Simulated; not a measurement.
# Band-structure calculation, with input and output: TiN

The run: band-structure calculation of TiN (Fm-3m, 2 atoms in the cell). Method and program: DFT PBE, scalar-relativistic, plane waves, PAW, no spin polarisation.

The structure derives from an entry of the Crystallography Open Database. Figures and captions count atoms from 1; the log counts them from 0 in places.

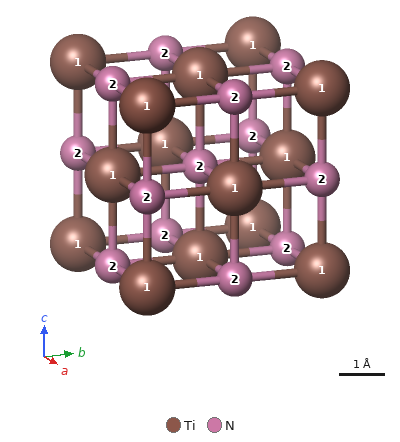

Fig. 1: The structure (ball-and-stick view of the cell 4 times as large as that of the calculation, set on its symmetry axes, seen slightly off an axis; atoms are numbered from 1 in the order of the input). An atom can appear more than once, as a periodic image.

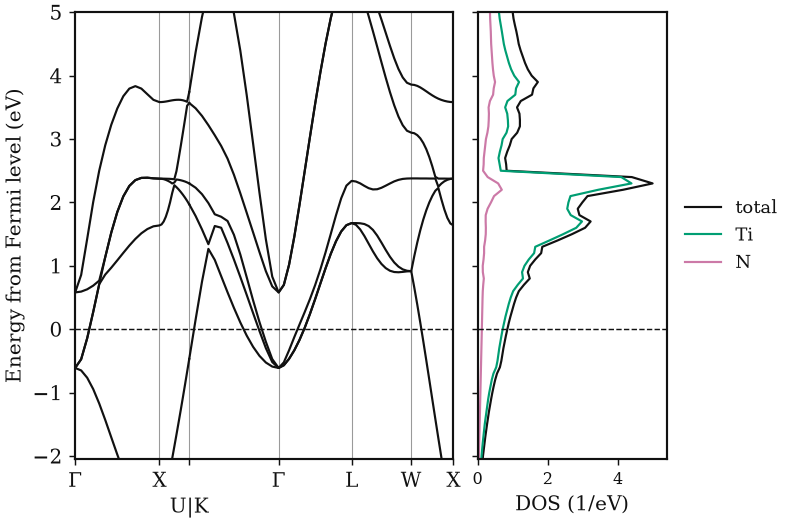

Fig. 2: Band structure along Γ–X–U|K–Γ–L–W–X and density of states (projected on Löwdin-orthogonalised atomic shells), with energies from the Fermi level. Bands cross the Fermi level: a metal at this level of theory.

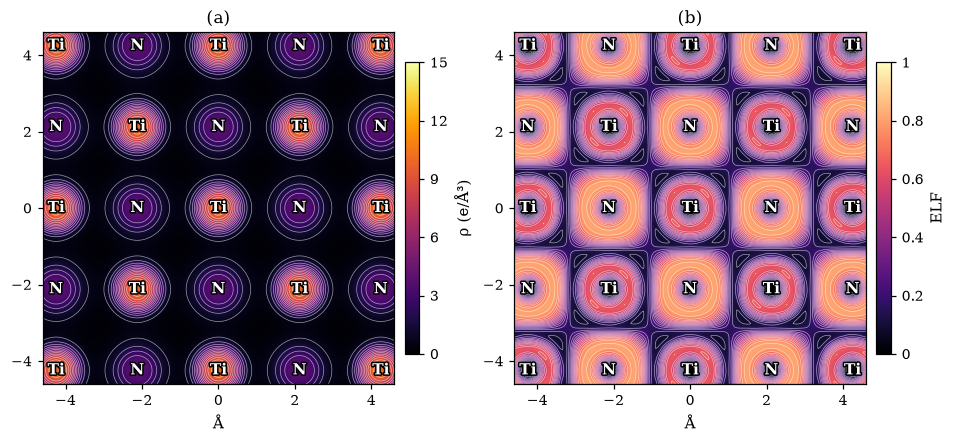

Fig. 3: (a) valence electron density; (b) electron localisation function on the (100) plane of the conventional cell. Atoms in the plane: Ti and N. Ti–N (2.12 Å): the density is about 0.5 e/Å³ at the midpoint; the ELF is about 0.20 at the midpoint (no shared pair; the contact is polar). Away from the nuclei the density in this plane falls to 0.19 e/Å³ at its lowest. The strong features right at Ti lie inside the PAW spheres (semicore, d or f shells) and say nothing about bonding. In a PAW calculation such maps are meaningful between the atoms, not at the nuclei.

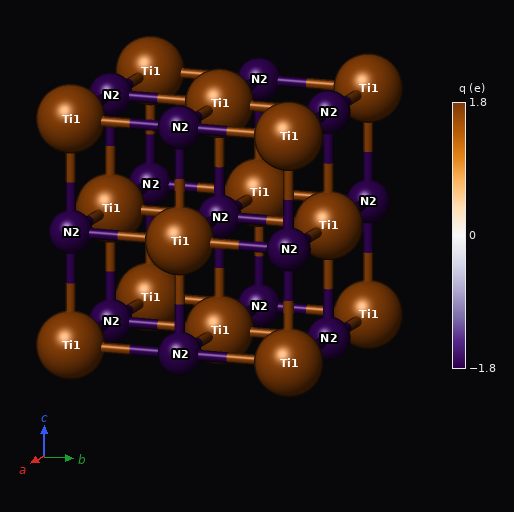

Fig. 4: Bader charges, as the colour of each atom (ball-and-stick view of the cell 4 times as large as that of the calculation, set on its symmetry axes, seen slightly off an axis; atoms are numbered from 1 in the order of the input). By element: Ti +1.75 and N −1.75 e.

These pictures come from the run below.

**Input file**
```yaml
crystal:
  lattice:
    - [0.0, 2.1233653582, 2.1233653582]
    - [2.1233653582, 0.0, 2.1233653582]
    - [2.1233653582, 2.1233653582, 0.0]
  atoms:
    - { symbol: Ti, position: [0.0, 0.0, 0.0] }
    - { symbol: "N", position: [0.5, 0.5, 0.5] }
basis:
  ecutwfc: 420
kpoints:
  mp_grid: { grid: [18, 18, 18] }
  band_path:
    path:
      - [[0.0, 0.0, 0.0], [0.5, 0.0, 0.5], [0.625, 0.25, 0.625]]
      - [[0.375, 0.375, 0.75], [0.0, 0.0, 0.0], [0.5, 0.5, 0.5], [0.5, 0.25, 0.75], [0.5, 0.0, 0.5]]
    npoints: 14
hamiltonian:
  xc: pbe
scf:
  occupations: { method: gaussian, width: 0.1 }
  n_extra_bands: 6
output:
  forces: true
  stress: true
  eigenvalues: true
  populations: true
  dos: { projected: true, de: 0.02, nscf_kmesh: { grid: [27, 27, 27] } }
  bader: true
  write_density: true
  write_potential: true
  elf: true
  volumetric_format: npy
```

Launched with:
```bash
dft run input.yaml --threads 1 --pin off --max-ram 2560MiB --backend cpu --events-out ev --progress --plain --runs-dir out
```

**Output**
```
scf.n_extra_bands = 6 over 9 filled bands (N_el = 17.0): the run solves 15 bands
Engine: dft, aarch64-unknown-linux-gnu
Pseudopotentials: kind: paw
Pseudopotential: Ti, paw, valence charge 12, recommended cutoff 420 eV (normal), Ti.paw
Pseudopotential: N, paw, valence charge 5, recommended cutoff 420 eV (normal), N.paw
Functional definition: PBE
  parameter kappa = 0.804
  parameter beta = 0.06672455060314922
  exchange = pbe_x(kappa = kappa, mu = beta*pi^2/3)
  correlation = pbe_c(beta = beta)
Crystal: 2 atoms, lattice volume = 19.147 Å³
Basis set: ecut = 420 eV, 339 PW (Γ), exchange–correlation on 48×48×48 points (8 copies of the dense FFT grid, shifted against one another)
Bands: 15, of which v1, the nominal top of the filled ones, is band 9 counted from 1 (8 counted from 0)
Symmetry: 48 space group operations
Space group: Fm-3m (ITA 225), of the structure as read, at distance tolerance 2.7e-5 Å
k-points: 195 of 5832
Non-local potential: Ti, projectors of the file, l = 0: 3, l = 1: 2, l = 2: 3, l = 3: 1
Non-local potential: N, projectors of the file, l = 0: 2, l = 1: 2, l = 2: 1
PAW form: soft (Blöchl's): semilocal exchange-correlation on the pseudo side does not see the compensation charge
PAW one-centre angular grid: Ti, 590 points (default); XC on 64 Gauss nodes
PAW one-centre angular grid: N, 110 points (default); XC on 64 Gauss nodes
Initial density: superposition of atomic densities (neutral atoms: chi_scale 0, normalization atom), corrected by the library's trained network
Initial wavefunctions: pseudopotential atomic-orbital guess
Functional: x = pbe(κ = 0.804, μ = 0.2195149727645171), c = pbe(β = 0.06672455060314922)
SCF iter   1: F=—  HF=-2887.109996 eV  |F-HF|=—  |Δ(HF+E_count)|=         —  Δρ=1.74e-3  dr2=3.71e-4  ethr=1.77e-3  ⟨swp⟩=4.6  Hψ=13702  notcnv=0
preconditioner: auto → none  [metal: Δε(μ)=0.037 eV  Ē_g=12.153 eV  σ=0.100 eV  W_gap=0.20  n_scr=8 (ndim 8)  ℏωp=25.5 eV  f_vac=0.000  D(μ)=0.85/eV (n_scr^D=8)  sad-step TF]
SCF iter   2: F=—  HF=-2887.109548 eV  |F-HF|=—  |Δ(HF+E_count)|=   4.48e-4  Δρ=1.07e-3  dr2=1.68e-4  ethr=2.18e-6  ⟨swp⟩=1.5  Hψ=4762  notcnv=0
SCF iter   3: F=—  HF=-2887.109579 eV  |F-HF|=—  |Δ(HF+E_count)|=   3.10e-5  Δρ=1.31e-4  dr2=3.35e-6  ethr=9.90e-7  ⟨swp⟩=2.0  Hψ=3177  notcnv=0
SCF iter   4: F=—  HF=-2887.109581 eV  |F-HF|=—  |Δ(HF+E_count)|=   1.52e-6  Δρ=3.26e-5  dr2=9.95e-8  ethr=1.97e-8  ⟨swp⟩=2.1  Hψ=4059  notcnv=0
iter 5 did not close the SCF: its close was put off for the readings that it lacked (scf_convergence_deferred on its scf_iter line)
SCF iter   5: F=-2887.109581 eV  HF=-2887.109581 eV  |F-HF|=3.82e-11  |Δ(HF+E_count)|=   5.42e-8  Δρ=2.70e-6  dr2=7.71e-10  ethr=5.85e-10  ⟨swp⟩=2.8  Hψ=4222  notcnv=0
SCF iter   6: F=-2887.109581 eV  HF=-2887.109581 eV  |F-HF|=4.55e-12  |Δ(HF+E_count)|=  1.40e-10  Δρ=4.12e-7  dr2=2.09e-11  ethr=4.54e-12  ⟨swp⟩=5.7  Hψ=13726  notcnv=0
SCF 1 converged in 6 iterations: F = -2887.109581 eV  dr2 = 2.09e-11
  greatest PAW one-centre occupation: 0.999 electrons in one spin orbital (limit 2), on the Ti atom at site 0 (counted from 0), in its partial waves of l = 0
NSCF: frozen V_eff on 86 k-points
NSCF: frozen V_eff on 560 k-points
SCF converged after 6 iterations
Free energy (F): -2887.109581 eV
Harris-Foulkes:  -2887.109581 eV  (|F-HF|=4.55e-12)
Internal energy: -2887.105302 eV  (E = F + TS)
E sigma→0 (E₀):  -2887.107441 eV
Entropy (-TS):   -0.004279 eV (-2.139 meV/atom)
Fermi energy:    17.070754 eV
--- Per-component energies (eV) ---
  E_band       = -93.052104
  E_kinetic    = 406.347357
  E_local      = -790.541962  (includes V_loc(G=0)·N_el)
  E_nonlocal   = 51.267404
  E_hartree    = 314.952040
  E_xc         = -159.773948
  E_vxc        = -201.413893  (∫ρ·V_xc dr)
  E_paw        = -1174.003855  (= ΣΔE_a)
  E_vpaw       = -188.615248  (= ΣTr[D̂ρ^β])
  E_aug_tail   = 0.000217  (compensation charges beyond the density's cutoff)
  E_ewald      = -1535.352555
  E_smearing   = -0.004279  (= −TS)
  E_closure    = 0.000000  (closes the sum)
  Σ components = -2887.109581   (vs F -2887.109581, Δ=0.00e0)
--- Forces (eV/Å), atoms counted from 1 ---
  atom   1  Ti    -0.00000000     0.00000000     0.00000000
  atom   2  N      0.00000000     0.00000000     0.00000000
  max |Σ_I F_I| component: 9.66e-30 eV/Å
--- Stress (GPa, compression-positive) ---
        0.033036       0.000000       0.000000
        0.000000       0.033036       0.000000
       -0.000000      -0.000000       0.033036
  P = ⅓ Tr σ = 0.0330 GPa (0.330 kbar)
--- Band table (eV; the first three rows and the last of 195) ---
  k-point 0: bands = ["-40.7729", "-16.7629", "-16.7629", "-16.7629", "-0.0297", "15.0217", "15.0217", "15.0217", "16.4588", "16.4588", "16.4588", "17.6512", "17.6512", "22.4222", "30.2195"]
  k-point 1: bands = ["-40.7700", "-16.7832", "-16.7646", "-16.7646", "0.0306", "14.6583", "14.7519", "14.7519", "16.5531", "16.5531", "16.6482", "17.9266", "17.9266", "22.5910", "30.2660"]
  k-point 2: bands = ["-40.7617", "-16.8412", "-16.7694", "-16.7694", "0.2069", "13.8775", "14.1893", "14.1893", "16.7539", "16.7539", "16.9671", "18.5819", "18.5819", "23.0401", "30.3338"]
  k-point 194: bands = ["-40.6458", "-17.1587", "-17.1021", "-16.9861", "1.8263", "11.4927", "11.7277", "11.7627", "17.5820", "18.3445", "19.4495", "20.1486", "20.9175", "28.8989", "29.2977"]
--- Löwdin populations: 2 sites ---
  site symbol       q [e]
     0     Ti     11.1503
     1      N      5.7867
  spilling = 0.003705 (of n_electrons = 17.000000)
--- Bader charges: 2 sites ---
  site symbol  charge [e]  shift [e]
     0     Ti      1.7493     0.0002
     1      N     -1.7493     0.0002
  estimated error of the sums over rays = 3.7e-4 e
```

**File populations.tsv**
```
# site	symbol	l	j	q
# orbitals = lowdin
# n_electrons = 17.000000
# spilling = 0.003705
0	Ti	0_3S	-	1.897506
0	Ti	0_4S	-	0.484704
0	Ti	1_3P	-	5.988824
0	Ti	2_3D	-	2.779259
1	N	0_2S	-	1.543288
1	N	1_2P	-	4.243434
```

**Key numbers**

```csv
quantity,value
outcome,converged
space group (tolerance 0.01 Å),Fm-3m (225)
electrons treated,17
free energy,−2887.1096 eV
Fermi energy,17.071 eV
gap on the k-point mesh,none (metallic)
pressure,0.03 GPa
largest force (length of the vector),under 0.001 eV/Å
hardware,"1 thread of Arm Neoverse V2, 24 GiB of memory available, shared host"
wall time,21 s
peak memory,0.35 GiB
```

**Notes**

The cell holds an odd number of electrons but the run has no spin polarisation.
